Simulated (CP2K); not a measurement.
**Run report: MoSe₂, single-point calculation**

The run: single-point calculation of MoSe₂ (R3m, 3 atoms in the cell). Method and program: with the settings of its input (CP2K 2026.2).

The structure derives from a Materials Project entry. The geometry comes from this level: r2scan-rvv10. It belongs to a series of runs on one base structure; here: ELECTRONIC_TEMPERATURE = 3000.

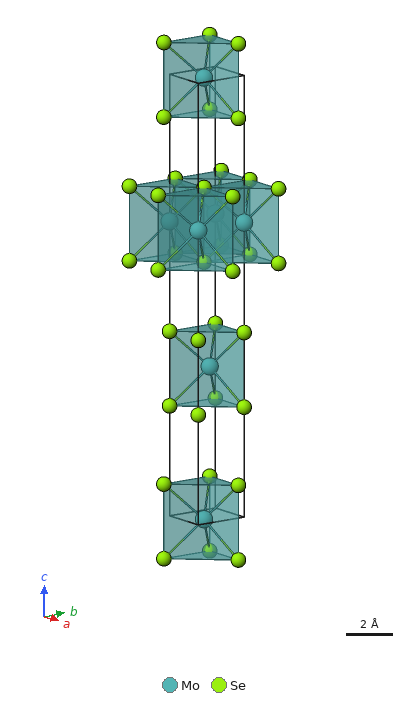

Figure 1. The structure as given in the input (polyhedral view of the cell 3 times as large as that of the calculation, set on its symmetry axes, seen slightly off an axis; polyhedra are completed across the faces of the cell). An atom can appear more than once, as a periodic image.

## Summary

| quantity | value |
| --- | --- |
| outcome | converged |
| space group (tolerance 0.01 Å) | R3m (160) |
| electrons treated | 26 |
| free energy | −2371.9408 eV |
| band gap | 0.91 eV |
| pressure | 3.79 GPa |
| largest force (length of the vector) | 0.331 eV/Å |
| hardware | 2 threads of Arm Neoverse V2, 24 GiB of memory available, shared host |
| wall time | 46 s (CPU time 85 s) |
| peak memory | 0.51 GiB |

## Notes

Settings chosen away from the usual ones: ELECTRONIC_TEMPERATURE = 3000.

## The input
```
&GLOBAL
 PROJECT run
 RUN_TYPE ENERGY_FORCE
 PRINT_LEVEL LOW
&END GLOBAL
&FORCE_EVAL
 METHOD QS
 STRESS_TENSOR ANALYTICAL
 &DFT
  BASIS_SET_FILE_NAME BASIS_MOLOPT
  POTENTIAL_FILE_NAME GTH_POTENTIALS
  &QS
   EXTRAPOLATION USE_GUESS
  &END QS
  &MGRID
   CUTOFF 350
   REL_CUTOFF 50
  &END MGRID
  &XC
   &XC_FUNCTIONAL PBE
   &END XC_FUNCTIONAL
  &END XC
  &KPOINTS
   SCHEME MONKHORST-PACK 5 5 5
   SYMMETRY F
   FULL_GRID F
  &END KPOINTS
  &SCF
   ADDED_MOS 9
   EPS_SCF 1e-6
   MAX_SCF 80
   &DIAGONALIZATION
   &END DIAGONALIZATION
   &MIXING
    METHOD BROYDEN_MIXING
    ALPHA 0.3
   &END MIXING
   &SMEAR
    METHOD FERMI_DIRAC
    ELECTRONIC_TEMPERATURE [K] 3000
   &END SMEAR
   &PRINT
    &ITERATION_INFO
    &END ITERATION_INFO
   &END PRINT
  &END SCF
  &PRINT
   &BAND_STRUCTURE
    FILE_NAME bands.bs
    ADDED_MOS 6
    &KPOINT_SET
     UNITS B_VECTOR
     SPECIAL_POINT 0.00000000 0.00000000 0.00000000
     NPOINTS 0
    &END KPOINT_SET
    &KPOINT_SET
     UNITS B_VECTOR
     SPECIAL_POINT -0.50000000 -0.50000000 -0.50000000
     NPOINTS 0
    &END KPOINT_SET
    &KPOINT_SET
     UNITS B_VECTOR
     SPECIAL_POINT -0.50000000 -0.18091271 -0.81908729
     NPOINTS 0
    &END KPOINT_SET
    &KPOINT_SET
     UNITS B_VECTOR
     SPECIAL_POINT -0.18091271 0.18091271 -0.50000000
     NPOINTS 0
    &END KPOINT_SET
    &KPOINT_SET
     UNITS B_VECTOR
     SPECIAL_POINT 0.00000000 0.00000000 -0.50000000
     NPOINTS 0
    &END KPOINT_SET
    &KPOINT_SET
     UNITS B_VECTOR
     SPECIAL_POINT 0.00000000 0.34045636 -0.34045636
     NPOINTS 0
    &END KPOINT_SET
    &KPOINT_SET
     UNITS B_VECTOR
     SPECIAL_POINT -0.34045636 0.00000000 -0.65954364
     NPOINTS 0
    &END KPOINT_SET
    &KPOINT_SET
     UNITS B_VECTOR
     SPECIAL_POINT -0.50000000 0.00000000 -0.50000000
     NPOINTS 0
    &END KPOINT_SET
    &KPOINT_SET
     UNITS B_VECTOR
     SPECIAL_POINT 0.00000000 0.18750000 -0.18750000
     NPOINTS 0
    &END KPOINT_SET
    &KPOINT_SET
     UNITS B_VECTOR
     SPECIAL_POINT -0.16282144 0.16282144 -0.50000000
     NPOINTS 0
    &END KPOINT_SET
   &END BAND_STRUCTURE
  &END PRINT
 &END DFT
 &SUBSYS
  &CELL
   A 6.80664582 0.00000000 0.00000000
   B 6.00265757 3.20913220 0.00000000
   C 6.00265757 1.50385396 2.83495198
  &END CELL
  &COORD
   SCALED
   Mo 0.66679971 0.66679971 0.66679971
   Se 0.41791798 0.41791798 0.41791798
   Se 0.24894931 0.24894931 0.24894931
  &END COORD
  &KIND Mo
   BASIS_SET DZVP-MOLOPT-SR-GTH
   POTENTIAL GTH-PBE
  &END KIND
  &KIND Se
   BASIS_SET DZVP-MOLOPT-SR-GTH
   POTENTIAL GTH-PBE
  &END KIND
 &END SUBSYS
 &PRINT
  &STRESS_TENSOR
  &END STRESS_TENSOR
  &FORCES
  &END FORCES
 &END PRINT
&END FORCE_EVAL
```

Run as:
```bash
cp2k.psmp -i run.inp
```

## The program's output
```
y1pzf2

 CP2K| version string:                                       CP2K version 2026.2
 CP2K|            -lib tblite libvori libbqb
 CP2K| Input file name                                                   run.inp

 GLOBAL| Force Environment number                                              1
 GLOBAL| Cholesky decomposition library                                ScaLAPACK
 GLOBAL| Direct generalized diagonalization requested                          F
 GLOBAL| Matrix multiplication library                                 ScaLAPACK

 GENERATE|  Preliminary Number of Bonds generated:                             0
 GENERATE|  Achieved consistency in connectivity generation.

 *******************************************************************************
 *******************************************************************************
 **                                                                           **
 **     #####                         ##              ##                      **
 **    ##   ##            ##          ##              ##                      **
 **   ##     ##                       ##            ######                    **
 **   ##     ##  ##   ##  ##   #####  ##  ##   ####   ##    #####    #####    **
 **   ##     ##  ##   ##  ##  ##      ## ##   ##      ##   ##   ##  ##   ##   **
 **   ##  ## ##  ##   ##  ##  ##      ####     ###    ##   ######   ######    **
 **    ##  ###   ##   ##  ##  ##      ## ##      ##   ##   ##       ##        **
 **     #######   #####   ##   #####  ##  ##  ####    ##    #####   ##        **
 **           ##                                                    ##        **
 **                                                                           **
 **                                                ... make the atoms dance   **
 **                                                                           **
 **                      J. Chem. Phys. 152, 194103 (2020)                    **
 **                                                                           **
 *******************************************************************************

 TOTAL NUMBERS AND MAXIMUM NUMBERS

  Total number of            - Atomic kinds:                                   2
                             - Atoms:                                          3
                             - Shell sets:                                     3
                             - Shells:                                        18
                             - Primitive Cartesian functions:                 15
                             - Cartesian basis functions:                     59
                             - Spherical basis functions:                     52

  Maximum angular momentum of- Orbital basis functions:                        3
                             - Local part of the GTH pseudopotential:          2
                             - Non-local part of the GTH pseudopotential:      4

 SCF PARAMETERS         Density guess:                                    ATOMIC
                        --------------------------------------------------------
                        max_scf:                                              80
                        max_scf_history:                                       0
                        max_diis:                                              4
                        --------------------------------------------------------
                        eps_scf:                                        1.00E-06
                        eps_scf_history:                                0.00E+00
                        eps_diis:                                       1.00E-01
                        eps_eigval:                                     1.00E-05
                        --------------------------------------------------------
                        level_shift [a.u.]:                             0.000000
                        added MOs                                         9    0
                        --------------------------------------------------------
                        Mixing method:                            BROYDEN_MIXING
                                                charge density mixing in g-space
                        --------------------------------------------------------
                        Smear method:                                FERMI_DIRAC
                        Electronic temperature [K]:                       3000.0
                        Electronic temperature [a.u.]:                  9.50E-03
                        Accuracy threshold:                             1.00E-10
                        --------------------------------------------------------
                        No outer SCF

 Extrapolation method: initial_guess

 Number of electrons:                                                         26
 Number of occupied orbitals:                                                 13
 Number of molecular orbitals:                                                22

 Number of orbital functions:                                                 52
 Number of independent orbital functions:                                     52

 SCF WAVEFUNCTION OPTIMIZATION

  ------------------------------------------------------------------------------
     1 NoMix/Diag. 0.30E+00    1.7     2.12223020       -87.5134025545 -8.75E+01
     2 Broy./Diag. 0.30E+00    2.9     0.28615434       -88.8585859920 -1.35E+00
     3 Broy./Diag. 0.30E+00    2.9     0.07325218       -86.9777932972  1.88E+00
     4 Broy./Diag. 0.30E+00    2.9     0.02320579       -87.2461075324 -2.68E-01
     5 Broy./Diag. 0.30E+00    2.8     0.02080559       -87.0797655809  1.66E-01
     6 Broy./Diag. 0.30E+00    2.8     0.00912621       -87.2210564604 -1.41E-01
     7 Broy./Diag. 0.30E+00    2.8     0.00103534       -87.1548562417  6.62E-02
     8 Broy./Diag. 0.30E+00    2.8     0.00032218       -87.1660570827 -1.12E-02
     9 Broy./Diag. 0.30E+00    2.8     0.00003030       -87.1673386456 -1.28E-03
    10 Broy./Diag. 0.30E+00    2.8     0.00002873       -87.1673238483  1.48E-05
    11 Broy./Diag. 0.30E+00    2.8     0.00000503       -87.1672610575  6.28E-05
    12 Broy./Diag. 0.30E+00    2.8     0.00000228       -87.1672253004  3.58E-05
    13 Broy./Diag. 0.30E+00    2.8     0.00000124       -87.1672141772  1.11E-05
    14 Broy./Diag. 0.30E+00    2.8     0.00000038       -87.1672174769 -3.30E-06

  *** SCF run converged in    14 steps ***

  Electronic density on regular grids:        -25.9999999999        0.0000000001
  Core density on regular grids:               25.9999999971       -0.0000000029
  Total charge density on r-space grids:       -0.0000000028
  Total charge density g-space grids:          -0.0000000028

  Overlap energy of the core charge distribution:               0.00000000008450
  Self energy of the core charge distribution:               -168.40788937088979
  Core Hamiltonian energy:                                     37.99617263434141
  Hartree energy:                                              55.33570283793580
  Exchange-correlation energy:                                -12.08790940327633
  Electronic entropic energy:                                  -0.00329417606435
  Fermi energy:                                                 0.30605162088921

  Total energy:                                               -87.16721747691270
  Total energy (extrapolated to T->0):                        -87.16557038888052

 KPOINTS| Band Structure Calculation
 KPOINTS| Number of k-point sets                                              10
 KPOINTS| Number of added MOs/bands                                            6
 KPOINTS| Number of k-points in set    1                                       1
 KPOINTS| In units of b-vector [2pi/Bohr]
 KPOINTS| Special point     1 not specifi     0.000000     0.000000     0.000000
 KPOINTS| Time for k-point line                                            0.005
 KPOINTS| Number of k-points in set    2                                       1
 KPOINTS| In units of b-vector [2pi/Bohr]
 KPOINTS| Special point     1 not specifi    -0.500000    -0.500000    -0.500000
 KPOINTS| Time for k-point line                                            0.005
 KPOINTS| Number of k-points in set    3                                       1
 KPOINTS| In units of b-vector [2pi/Bohr]
 KPOINTS| Special point     1 not specifi    -0.500000    -0.180913    -0.819087
 KPOINTS| Time for k-point line                                            0.005
 KPOINTS| Number of k-points in set    4                                       1
 KPOINTS| In units of b-vector [2pi/Bohr]
 KPOINTS| Special point     1 not specifi    -0.180913     0.180913    -0.500000
 KPOINTS| Time for k-point line                                            0.005
 KPOINTS| Number of k-points in set    5                                       1
 KPOINTS| In units of b-vector [2pi/Bohr]
 KPOINTS| Special point     1 not specifi     0.000000     0.000000    -0.500000
 KPOINTS| Time for k-point line                                            0.005
 KPOINTS| Number of k-points in set    6                                       1
 KPOINTS| In units of b-vector [2pi/Bohr]
 KPOINTS| Special point     1 not specifi     0.000000     0.340456    -0.340456
 KPOINTS| Time for k-point line                                            0.005
 KPOINTS| Number of k-points in set    7                                       1
 KPOINTS| In units of b-vector [2pi/Bohr]
 KPOINTS| Special point     1 not specifi    -0.340456     0.000000    -0.659544
 KPOINTS| Time for k-point line                                            0.005
 KPOINTS| Number of k-points in set    8                                       1
 KPOINTS| In units of b-vector [2pi/Bohr]
 KPOINTS| Special point     1 not specifi    -0.500000     0.000000    -0.500000
 KPOINTS| Time for k-point line                                            0.005
 KPOINTS| Number of k-points in set    9                                       1
 KPOINTS| In units of b-vector [2pi/Bohr]
 KPOINTS| Special point     1 not specifi     0.000000     0.187500    -0.187500
 KPOINTS| Time for k-point line                                            0.005
 KPOINTS| Number of k-points in set   10                                       1
 KPOINTS| In units of b-vector [2pi/Bohr]
 KPOINTS| Special point     1 not specifi    -0.162821     0.162821    -0.500000
 KPOINTS| Time for k-point line                                            0.005

 ENERGY| Total FORCE_EVAL ( QS ) energy [hartree]            -87.167218033766801

 FORCES| Atomic forces [hartree/bohr]
 FORCES|   Atom     x               y               z               |f|
 FORCES|      1  1.86520755E-05  4.68311766E-06  2.81331803E-06   1.94356958E-05
 FORCES|      2  6.16301782E-03  1.54402007E-03  9.28756960E-04   6.42101052E-03
 FORCES|      3 -6.18123667E-03 -1.54859465E-03 -9.31504991E-04   6.43999485E-03
 FORCES| Sum     4.33227721E-07  1.08537230E-07  6.52870227E-08
 FORCES| Total atomic force                                       4.51363472E-07

 STRESS| Analytical stress tensor [bar]
 STRESS|                        x                   y                   z
 STRESS|      x        4.53582066822E+04   2.92768360999E+03   1.76110367572E+03
 STRESS|      y        2.92768360999E+03   3.44056937070E+04   4.41220009965E+02
 STRESS|      z        1.76110367572E+03   4.41220009965E+02   3.39376547078E+04
 STRESS| 1/3 Trace                                             3.79005183657E+04
 STRESS| Determinant                                           5.25605644413E+13

 STRESS| Eigenvectors and eigenvalues of the analytical stress tensor [bar]
 STRESS|                        1                   2                   3
 STRESS| Eigenvalues   3.36722187832E+04   3.36722548977E+04   4.63570814161E+04
 STRESS|      x          -0.183926975256     -0.211934913669      0.959820014451
 STRESS|      y           0.928389050603      0.283321633675      0.240463349833
 STRESS|      z          -0.322900353816      0.935314088560      0.144647562185
```

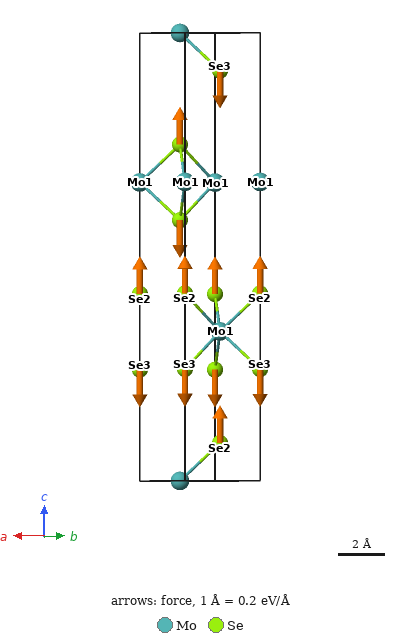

Figure 2. Forces on the atoms as orange arrows (ball-and-stick view of the cell 3 times as large as that of the calculation, set on its symmetry axes, seen at an oblique angle; atoms are numbered from 1 in the order of the input). The largest act on Se2, Se3 (0.33 eV/Å). The geometry is not a stationary point of this energy.
